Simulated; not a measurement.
Input file:

```
crystal:
  lattice:
    - [5.4861033367, 0.0, 0.0]
    - [0.0, 5.4861033367, 0.0]
    - [0.0, 0.0, 5.4824404614]
  atoms:
    - { symbol: Fe, position: [0.5, 0.0, 0.5], spin: 2.48 }
    - { symbol: Fe, position: [0.7500166795, 0.2499833205, 0.750108091], spin: 2.72 }
    - { symbol: Fe, position: [0.2499833205, 0.7500166795, 0.249891909], spin: 2.72 }
    - { symbol: Fe, position: [0.2499833205, 0.7500166795, 0.750108091], spin: 2.72 }
    - { symbol: Fe, position: [0.2499833205, 0.2499833205, 0.750108091], spin: 2.72 }
    - { symbol: Fe, position: [0.0, 0.0, 0.5], spin: 2.5 }
    - { symbol: Fe, position: [0.7500166795, 0.2499833205, 0.249891909], spin: 2.72 }
    - { symbol: Fe, position: [0.7500166795, 0.7500166795, 0.750108091], spin: 2.72 }
    - { symbol: Fe, position: [0.7500166795, 0.7500166795, 0.249891909], spin: 2.72 }
    - { symbol: Fe, position: [0.0, 0.5, 0.5], spin: 2.48 }
    - { symbol: Fe, position: [0.5, 0.0, 0.0], spin: 2.46 }
    - { symbol: Fe, position: [0.2499833205, 0.2499833205, 0.249891909], spin: 2.72 }
    - { symbol: Fe, position: [0.0, 0.5, 0.0], spin: 2.46 }
    - { symbol: Co, position: [0.0, 0.0, 0.0], spin: 1.99 }
    - { symbol: Co, position: [0.5, 0.5, 0.5], spin: 1.98 }
    - { symbol: Co, position: [0.5, 0.5, 0.0], spin: 1.94 }
basis:
  ecutwfc: 420
kpoints:
  mp_grid: { grid: [6, 6, 6] }
hamiltonian:
  xc: pbesol
scf:
  occupations: { method: gaussian, width: 0.1 }
output:
  forces: true
  stress: true
  eigenvalues: true
  populations: true
  write_density: true
  write_potential: true
  elf: true
  volumetric_format: npy
magnetization:
  spin_polarized: true
relax:
  adjacent_minimum: "off"
  f_tol: 0.01
  max_steps: 30
  cell: { stress_tol: 0.1, fix: [volume] }
```

Launched as:

```sh
dft run input.yaml --threads 4 --pin off --max-ram 10240MiB --backend cpu --events-out ev --progress --plain --runs-dir out
```

Below, planes, directions and counts refer to the conventional cell (a = 5.49 Å, b = 5.49 Å, c = 5.48 Å, α = 90.00°, β = 90.00°, γ = 90.00°).

Space group P4/mmm; a structure from a database of computed crystals, not necessarily the ambient phase; changed on purpose from its base cell (volume × 0.94, shape and atoms relaxed); computed pressure about 15 GPa in this cell; spin-polarised.

The calculation used an electronic-structure code, DFT PBEsol, scalar-relativistic, plane waves, PAW.

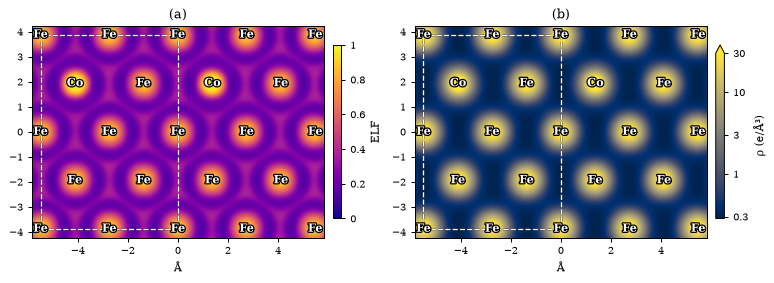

Fe₁₃Co₃. (a) ELF; (b) valence electron density on the (101) plane of the conventional cell.

The density is the valence pseudo-density of a PAW calculation; it isn't the true density close to the nuclei.

### Read the bonding off the picture.

Atoms in the plane: Fe and Co. Fe–Fe (2.37 Å): ρ at the midpoint is about 0.42 e/Å³; the ELF is about 0.25 at the midpoint (no shared electron pair shows on this line). Fe–Co (2.38 Å): ρ is about 0.41 e/Å³ halfway; the ELF is about 0.25 at the midpoint: no shared electron pair shows on this line. Between the atoms the lowest density in this plane is 0.28 e/Å³. The features right at Fe and Co lie inside the PAW spheres, where the map follows smoothed inner orbitals and isn't to be read closely.

The PBEsol fixed-volume relaxation behind this (16 atoms in its input) took 2.6 min on 4 threads of Intel Xeon 6975P-C (Granite Rapids), with a peak memory of 2.3 GiB. The host was shared, so the time is rough. The program was a development build.
